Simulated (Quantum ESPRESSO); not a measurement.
# SbAs: 7 runs along one coordinate

System: SbAs (R3m, 2 atoms in the cell).
Method: Kohn-Sham DFT of a periodic cell, r2SCAN, SG15 PBE 1.2, no spin polarisation (Quantum ESPRESSO 7.5).

The 7 runs differ only in the geometry, by an even scaling of the cell at fixed fractional positions. The structure derives from a Materials Project entry.

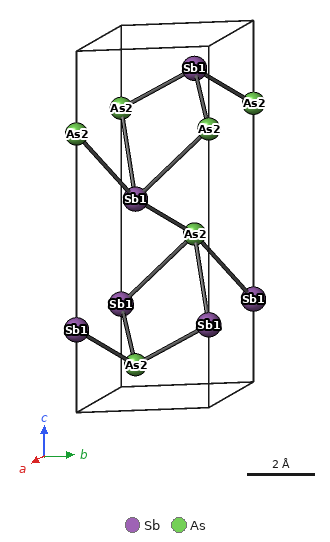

Figure 1. The structure of run 4 (ball-and-stick view of the cell 3 times as large as that of the calculation, set on its symmetry axes, seen slightly off an axis; atoms are numbered from 1 in the order of the input). An atom can appear more than once, as a periodic image.

## Input of run 4
```
&CONTROL
  calculation = 'scf'
  prefix = 'pwscf'
  outdir = './tmp'
  pseudo_dir = './pseudo'
  tstress = .true.
  disk_io = 'nowf'
/
&SYSTEM
  ibrav = 0
  nat = 2
  ntyp = 2
  ecutwfc = 70
  nbnd = 16
  input_dft = 'r2scan'
  occupations = 'smearing'
  smearing = 'fd'
  degauss = 0.00367493
  nosym = .true.
  nr1 = 48
  nr2 = 48
  nr3 = 48
/
&ELECTRONS
  conv_thr = 1d-08
  electron_maxstep = 120
  mixing_beta = 0.5
/
ATOMIC_SPECIES
Sb   121.7600 Sb_ONCV_PBE-1.2.upf
As    74.9216 As_ONCV_PBE-1.2.upf
CELL_PARAMETERS angstrom
   2.0327141219    1.1735880455    3.7165943000
  -2.0327141219    1.1735880455    3.7165943000
   0.0000000000   -2.3471760909    3.7165943000
ATOMIC_POSITIONS crystal
Sb     0.7709015900    0.7709015900    0.7709015900
As     0.2291004100    0.2291004100    0.2291004100
K_POINTS automatic
5 5 5 0 0 0
```

Command:
```bash
OMP_NUM_THREADS=1 mpirun -n 2 pw.x -nk 2 -in pw.in > pw.out
```

Lattice vectors (Å) and fractional positions of run 4:
```
   2.032714    1.173588    3.716594
  -2.032714    1.173588    3.716594
   0.000000   -2.347176    3.716594
Sb  0.770902  0.770902  0.770902
As  0.229100  0.229100  0.229100
```

Run 6 differs from it as follows:
```diff
-   2.0327141219    1.1735880455    3.7165943000
-  -2.0327141219    1.1735880455    3.7165943000
-   0.0000000000   -2.3471760909    3.7165943000
+   2.0594634279    1.1890317645    3.7655024652
+  -2.0594634279    1.1890317645    3.7655024652
+   0.0000000000   -2.3780635289    3.7655024652
```

## Results, with one run withheld

```tsv
run	volume per atom (Å³)	free energy per atom, from the lowest run given (meV)	pressure (GPa)	gap on the mesh (eV)
1	25.003	14.92	3.83	0.20
2	25.535	4.94	2.18	0.20
3	26.067	0.15	0.70	0.19
4	26.599	0.00	−0.62	0.18
5	27.131	3.99	−1.79	0.18
6	27.663	?	?	?
7	28.194	22.67	−3.78	0.16
```

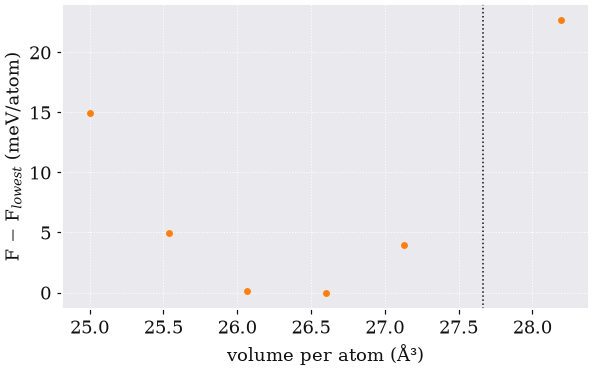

Figure 2. Free energy per atom of the runs given; the dotted line marks run 6.

Estimate the energy of run 6 from the others.

A cubic polynomial in V^(−2/3) (the Birch–Murnaghan form), fitted to the 6 runs given, misses them by under 0.01 meV per atom. With x = V^(−2/3) − 0.11282 Å⁻², it reads F = −0.46243 − 214.79 x + 9.4342e+05 x² + 2.3751e+06 x³ (meV per atom). At run 6 it gives 11.69 meV per atom, and the run itself gives 11.68. The slope of the fit gives a pressure −dF/dV of −2.83 GPa there, and the run prints −2.85 GPa. The fit has its minimum at 26.349 Å³ per atom, where V d²F/dV² gives 65.1 GPa. Cell shape and fractional positions are held, so this is the stiffness under even scaling; the relaxed bulk modulus wasn't computed. The gap on the mesh goes, without turning, from 0.20 eV in run 1 to 0.16 eV in run 7; run 6 has 0.17 eV. These are gaps of this functional on this mesh, which can miss the band edges; they aren't the measured gap.

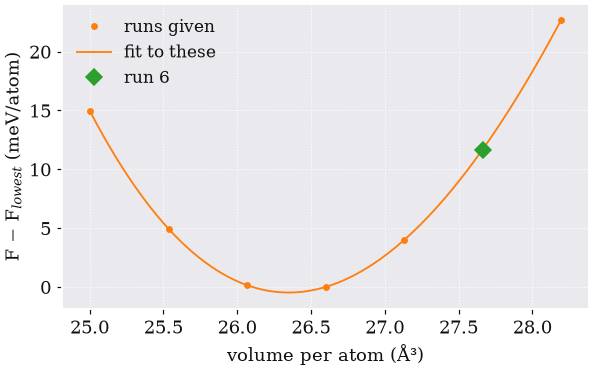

Figure 3. The fit and the withheld run.

## Some lines of the output (run 6)
```
[...]
     number of k points=    63  Fermi-Dirac smearing, width (Ry)=  0.0037
     total energy              =    -152.96474039 Ry
     total energy              =    -153.05921621 Ry
     total energy              =    -153.06305018 Ry
     total energy              =    -153.06513897 Ry
     total energy              =    -153.06521440 Ry
     total energy              =    -153.06521931 Ry
     total energy              =    -153.06521968 Ry
     total energy              =    -153.06521971 Ry
     the Fermi energy is     9.3055 ev
!    total energy              =    -153.06521971 Ry
     The total energy is F=E-TS. E is the sum of the following terms:
     Computing stress (Cartesian axis) and pressure
          total   stress  (Ry/bohr**3)                   (kbar)     P=      -28.46
```

Notes: Further notes kept with the run: potentials made for another functional. Points of doubt noted for this run: potentials made for another functional.

Timing: 7 timed runs behind this (r2SCAN single point; inputs of 2 atoms) took 1.9 to 2.1 min of wall time each (median 2 min), on 2 MPI ranks of Intel Xeon Platinum 8259CL (Skylake/Cascade Lake). The hosts were shared, so the times are rough.
